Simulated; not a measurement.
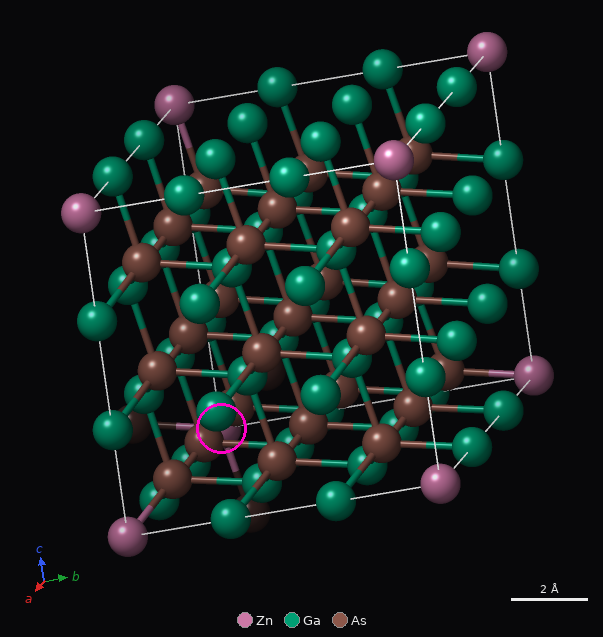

Ball-and-stick model, viewed slightly off an axis. The wireframe shows the simulation cell. The neighbours of the ringed atom that lie outside the box are added in fainter colours.

Cell constants: a = 11.99 Å, b = 11.99 Å, c = 11.99 Å, α = 60.00°, β = 60.00°, γ = 60.00°.

A stick is drawn for As–Ga up to 3.09 Å, As–Zn up to 3.04 Å (cut-off distances).

The composition is ZnGa26As27.

Lattice type?

Answer. Face-centred cubic.

Which atoms are bonded to Ga?

Answer. Each Ga has four As in a tetrahedral arrangement at about 2.4 Å.

In how many dimensions do the bonds extend?

Answer. The bonds build a three-dimensional framework.

Provenance: a structure as deposited in the Crystallography Open Database, repeated into a supercell with a point defect put in. The atoms were relaxed in a fixed cell with DFT, PBE, plane-wave PAW, scalar-relativistic, frozen cores.

Run time: the run behind this (54 atoms in its input) took 3 min (wall time) on 4 threads of Intel Xeon 6975P-C (Granite Rapids), with a peak memory of 5.5 GiB. The host was shared, and the program was a development build.
